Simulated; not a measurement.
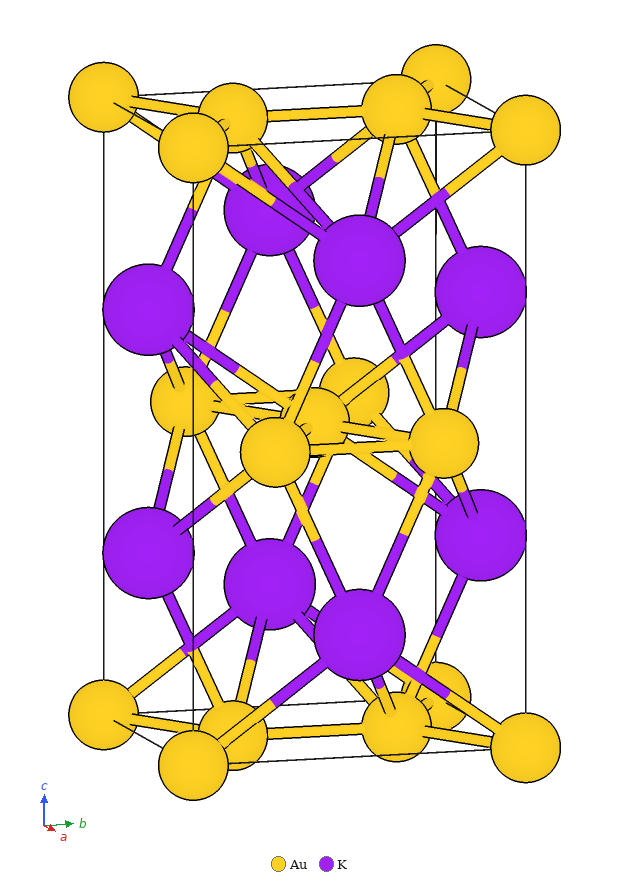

The structure above is drawn in ball-and-stick style and viewed slightly off an axis. Thin lines show the conventional unit cell, with boundary atoms drawn in all their periodic places. Cell: a = 4.93 Å, b = 5.61 Å, c = 10.12 Å, α = 90.00°, β = 90.00°, γ = 90.00°.

The picture shows a structure as deposited in the Crystallography Open Database, scaled to 103.7 % of the listed volume; the geometry isn't optimised. The program was used for an electronic-structure calculation on it.

Question: What is this?

Answer: Formula: K2Au3. The atoms follow space group Immm (No. 71); the Bravais lattice is body-centred orthorhombic. The cell has 10 atoms, namely 4 K, 6 Au. The K atoms are each bonded to eight Au at about 3.4 to 3.5 Å. Au takes two kinds of site: 2a with four Au and four K in a distorted cubic arrangement (about 2.8 Å to Au, 3.4 Å to K); 4h with six K and four Au (about 3.4 to 3.5 Å to K, 2.8 Å to Au). The bonds build a three-dimensional framework.

Results below were computed with DFT, PAW plane waves, PBE, spin-orbit; the settings were a basis cut at 420 eV, k-points about 0.34 Å⁻¹ apart, Fermi-Dirac smearing of 0.1 eV, no moments seeded, so the run stays non-magnetic, spinor wavefunctions.

Question: Is the electronic structure metallic or gapped?

Answer: No gap: in this calculation bands cross the Fermi level.

Question: Give the Bader charge of each element.

Answer: K +0.75 e; Au -0.50 e.

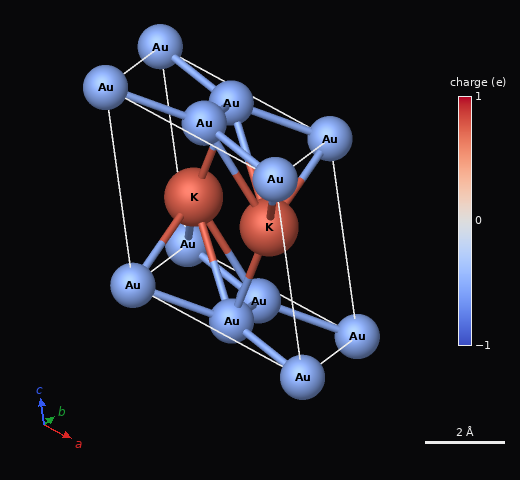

The atoms coloured by those charges. The run's cell of 5 atoms is drawn in a reduced setting, so axes and origin can differ from the first picture.

Question: Is this an equilibrium geometry for the method given?

Answer: No. The largest force is 0.05 eV/Å, on Au. The pressure is -0.6 GPa. The stress isn't hydrostatic: its largest component is 1.2 GPa in size.

The run behind this (5 atoms in its input) took 61 s of wall time on 2 threads (processor not recorded). The program was a development build.
